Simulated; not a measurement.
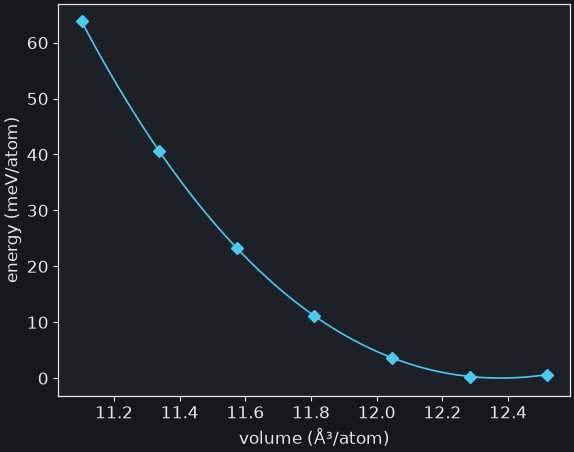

The picture above shows the energy against volume for Cu, space group Fm-3m (No. 225).

Starting cell:
```xyz
1
Lattice="0.0000 1.8075 1.8075 1.8075 0.0000 1.8075 1.8075 1.8075 0.0000" Properties=species:S:1:pos:R:3 pbc="T T T"
Cu    0.0000    0.0000    0.0000
```

Computed with an electronic-structure code: plane-wave DFT, no spin polarisation; energies at scaled volumes of the given cell, shape and fractions fixed, counted from the fit's minimum, third-order Birch-Murnaghan fit. Level: RPBE.

k mesh 13×13×13; occupations Fermi–Dirac; smearing width 0.05 eV; potentials built-in PAW; wave cutoff 420 eV; density cutoff 1680 eV.

This calculation gives: equilibrium volume 12.38 Å³/atom and bulk modulus 125 GPa.

Now the level changes from RPBE to PBE. How do these quantities change?

The equilibrium volume falls from 12.38 to 11.95 Å³/atom (−3.5 %) and the bulk modulus rises from 125 to 142 GPa (+14 %).

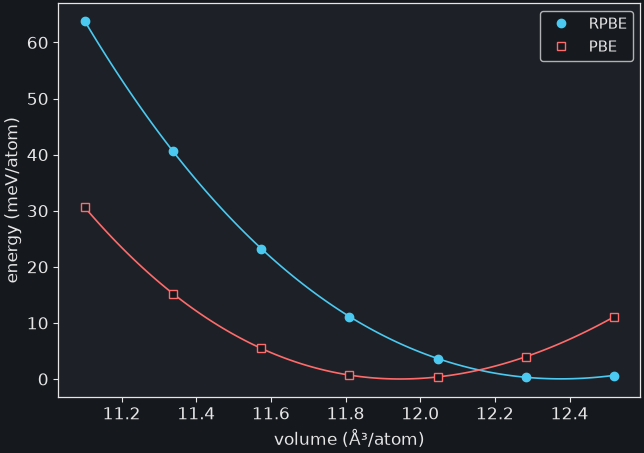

The two results together.

For RPBE, limits of the calculation: the functional was run on potentials made for another functional.

V0 and the bulk modulus come from third-order Birch–Murnaghan fits.

Wall times: PBE single point (7 runs), 0.67 to 0.72 s each; RPBE single point (7 runs), 0.73 to 1 s each; PBE equation of state, 4.9 s; RPBE equation of state, 5.9 s. They ran on 2 threads of Arm Neoverse V1. The times give a sense of scale, and aren't a controlled comparison. The hosts were shared with other jobs. The program was a development build.
